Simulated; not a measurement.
**A series of single points on Al$_{2}$Cu**

System: Al$_{2}$Cu (I4/mcm, 6 atoms in the cell).
Method: Kohn-Sham DFT of a periodic cell, PBEsol, all-electron LAPW, scalar-relativistic, no spin polarisation.

The 7 runs differ only in the geometry, by an even scaling of the cell at fixed fractional positions. The structure derives from an entry of the Crystallography Open Database.

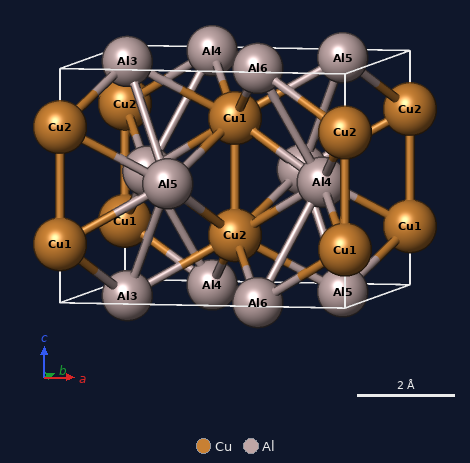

Figure 1. The structure of run 4 (ball-and-stick view of the cell 2 times as large as that of the calculation, set on its symmetry axes, seen at an oblique angle; atoms are numbered from 1 in the order of the input).

**Input of run 4**
```yaml
crystal:
  lattice:
    - [-3.0335, 3.0335, 2.4385]
    - [3.0335, -3.0335, 2.4385]
    - [3.0335, 3.0335, -2.4385]
  atoms:
    - { symbol: Cu, position: [0.25, 0.25, 0.0] }
    - { symbol: Cu, position: [0.75, 0.75, 0.0] }
    - { symbol: Al, position: [0.3419, 0.1581, 0.5] }
    - { symbol: Al, position: [0.8419, 0.3419, 0.1838] }
    - { symbol: Al, position: [0.6581, 0.8419, 0.5] }
    - { symbol: Al, position: [0.1581, 0.6581, 0.8162] }
kpoints:
  mp_grid: { grid: [7, 7, 7] }
scf:
  occupations: { method: fermi_dirac, width: 0.05 }
hamiltonian:
  xc: pbesol
  pseudopotentials: { kind: all_electron, lapw: { basis_error: 0.001 } }
output:
  forces: true
  stress: true
  eigenvalues: true
```

Command:
```bash
dft run input.yaml --threads 4 --pin off --max-ram 12288MiB --backend cpu --events-out ev --progress --plain --runs-dir out
```

Lattice vectors (Å) and fractional positions of run 4:
```
  -3.033500    3.033500    2.438500
   3.033500   -3.033500    2.438500
   3.033500    3.033500   -2.438500
Cu  0.250000  0.250000  0.000000
Cu  0.750000  0.750000  0.000000
Al  0.341900  0.158100  0.500000
Al  0.841900  0.341900  0.183800
Al  0.658100  0.841900  0.500000
Al  0.158100  0.658100  0.816200
```

Run 6 differs from it as follows:
```diff
-    - [-3.0335, 3.0335, 2.4385]
-    - [3.0335, -3.0335, 2.4385]
-    - [3.0335, 3.0335, -2.4385]
+    - [-3.0734190515, 3.0734190515, 2.4705892062]
+    - [3.0734190515, -3.0734190515, 2.4705892062]
+    - [3.0734190515, 3.0734190515, -2.4705892062]
```

**Results, with one run withheld**

| run | volume per atom (Å³) | free energy per atom, from the lowest run given (meV) | pressure (GPa) |
| --- | --- | --- | --- |
| 1 | 14.062 | 3.69 | 3.25 |
| 2 | 14.361 | 0.00 | 0.75 |
| 3 | 14.660 | 0.72 | −1.48 |
| 4 | 14.960 | 5.38 | −3.47 |
| 5 | 15.259 | 13.56 | −5.25 |
| 6 | 15.558 | ? | ? |
| 7 | 15.857 | 39.00 | −8.25 |

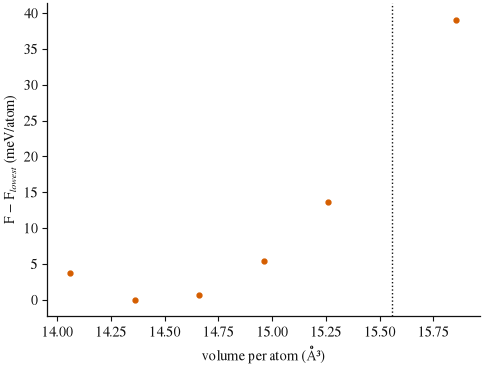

Figure 2. Free energy per atom of the runs given; the dotted line marks run 6.

Fit the runs given and predict run 6.

A cubic polynomial in V^(−2/3) (the Birch–Murnaghan form), fitted to the 6 runs given, misses them by under 0.01 meV per atom. With x = V^(−2/3) − 0.16559 Å⁻², it reads F = 3.0783 − 2269.3 x + 3.8825e+05 x² + 5.1028e+05 x³ (meV per atom). At run 6 it gives 24.87 meV per atom, and the run itself gives 24.88. The slope of the fit gives a pressure −dF/dV of −6.84 GPa there, and the run prints −6.84 GPa. The fit has its minimum at 14.458 Å³ per atom, where V d²F/dV² gives 110 GPa. Cell shape and fractional positions are held, so this is the stiffness under even scaling; the relaxed bulk modulus wasn't computed.

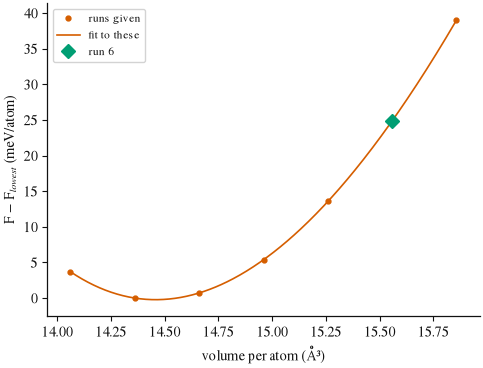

Figure 3. The fit and the withheld run.

**Output, shortened to warnings, some set-up lines, iterations and results (run 6)**
```
Basis set: ecut = 319.0913658553129 eV, 1215 PW (Γ), exchange–correlation at level 2
Symmetry: 16 space group operations
k-points: 40 of 343
Initial density: superposition of atomic densities (chi_scale 0.1, normalization cell, long waves kept (reshape's long-wave potential 0.00 eV rms))
[...]
SCF iter   1: F=—  HF=-116379.796231 eV  |F-HF|=—  |Δ(HF+E_count)|=         —  Δρ=7.04e-2  dr2=7.88e0  ethr=9.59e-3  ⟨swp⟩=2.0  Hψ=13360  notcnv=0
SCF iter   2: F=—  HF=-116399.173674 eV  |F-HF|=—  |Δ(HF+E_count)|=    1.94e1  Δρ=5.87e-2  dr2=7.76e0  ethr=9.59e-3  ⟨swp⟩=3.0  Hψ=6532  notcnv=0
SCF iter   3: F=—  HF=-116380.234062 eV  |F-HF|=—  |Δ(HF+E_count)|=    1.89e1  Δρ=3.59e-2  dr2=3.05e0  ethr=9.46e-3  ⟨swp⟩=2.1  Hψ=5123  notcnv=0
SCF iter   4: F=—  HF=-116375.070767 eV  |F-HF|=—  |Δ(HF+E_count)|=    5.16e0  Δρ=9.31e-3  dr2=6.74e-2  ethr=8.23e-5  ⟨swp⟩=2.0  Hψ=10366  notcnv=0
SCF iter   5: F=—  HF=-116375.052039 eV  |F-HF|=—  |Δ(HF+E_count)|=         —  Δρ=4.34e-3  dr2=4.59e-2  ethr=8.22e-5  ⟨swp⟩=3.0  Hψ=5557  notcnv=0
SCF iter   6: F=—  HF=-116375.024156 eV  |F-HF|=—  |Δ(HF+E_count)|=   2.79e-2  Δρ=1.52e-3  dr2=5.32e-3  ethr=5.60e-5  ⟨swp⟩=2.0  Hψ=5438  notcnv=0
SCF iter   7: F=—  HF=-116375.023207 eV  |F-HF|=—  |Δ(HF+E_count)|=   9.49e-4  Δρ=8.18e-4  dr2=1.72e-3  ethr=6.49e-6  ⟨swp⟩=2.0  Hψ=5429  notcnv=0
SCF iter   8: F=—  HF=-116375.023139 eV  |F-HF|=—  |Δ(HF+E_count)|=   6.84e-5  Δρ=6.48e-4  dr2=9.71e-4  ethr=2.10e-6  ⟨swp⟩=2.0  Hψ=5429  notcnv=0
SCF iter   9: F=—  HF=-116375.022816 eV  |F-HF|=—  |Δ(HF+E_count)|=   3.23e-4  Δρ=3.88e-4  dr2=3.25e-4  ethr=1.18e-6  ⟨swp⟩=2.0  Hψ=5429  notcnv=0
SCF iter  10: F=—  HF=-116375.022636 eV  |F-HF|=—  |Δ(HF+E_count)|=   1.81e-4  Δρ=1.95e-5  dr2=6.11e-7  ethr=3.96e-7  ⟨swp⟩=2.1  Hψ=5433  notcnv=0
SCF iter  11: F=—  HF=-116375.022636 eV  |F-HF|=—  |Δ(HF+E_count)|=   3.06e-7  Δρ=2.17e-5  dr2=1.06e-6  ethr=7.45e-10  ⟨swp⟩=3.0  Hψ=5806  notcnv=0
SCF iter  12: F=-116375.022635 eV  HF=-116375.022635 eV  |F-HF|=1.54e-8  |Δ(HF+E_count)|=   5.01e-7  Δρ=1.89e-6  dr2=6.51e-9  ethr=7.45e-10  ⟨swp⟩=2.6  Hψ=5461  notcnv=0
SCF 1 converged in 12 iterations: F = -116375.022635 eV  dr2 = 6.51e-9
SCF converged after 12 iterations
Free energy (F): -116375.022635 eV
Harris-Foulkes:  -116375.022635 eV  (|F-HF|=1.54e-8)
Internal energy: -116375.012701 eV  (E = F + TS)
E sigma→0 (E₀):  -116375.017668 eV
Entropy (-TS):   -0.009935 eV (-1.656 meV/atom)
Fermi energy:    11.058285 eV
--- Per-component energies (eV) ---
  E_band       = -2915.446625
  E_kinetic    = 117948.061753
  E_xc         = -5579.153760
  E_electrostatic = -228743.920694  (all electrons and nuclei)
  E_smearing   = -0.009935  (= −TS)
  E_closure    = 0.000000  (closes the sum)
  E_atoms      = -116349.075073  (free atoms, spherical and without spin; not in F)
  Σ components = -116375.022635   (vs F -116375.022635, Δ=0.00e0)
  Basis errors (estimates in eV, not in F): energy 1.3e-4 per atom: plane waves 1.0e-4 (5.6e-5 summed), levels above the bands 1.7e-53, relativity 1.9e-8, radial functions 2.6e-5, core shells 3.5e-10; eigenvalues (radial functions only) 1.9e-6; not estimated: angular momenta, meshes, grids; target …
--- Forces (eV/Å), atoms counted from 1 ---
  atom   1  Cu     0.00000000    -0.00000000     0.00000000
  atom   2  Cu    -0.00000000     0.00000000     0.00000000
  atom   3  Al     0.06081093    -0.06081093     0.00000000
  atom   4  Al    -0.06081093    -0.06081093     0.00000000
  atom   5  Al    -0.06081093     0.06081093     0.00000000
  atom   6  Al     0.06081093     0.06081093     0.00000000
  max |Σ_I F_I| component: 1.39e-17 eV/Å
--- Stress (GPa, compression-positive) ---
       -6.868558       0.000000      -0.000000
        0.000000      -6.868558      -0.000000
       -0.000000      -0.000000      -6.776321
  P = ⅓ Tr σ = -6.8378 GPa (-68.378 kbar)
```

Timing: 7 timed runs behind this (PBEsol single point; inputs of 6 atoms) took 21 to 22 s of wall time each (median 21 s), on 4 threads of Arm Neoverse V1. The hosts were shared, so the times are rough. The program was a development build.
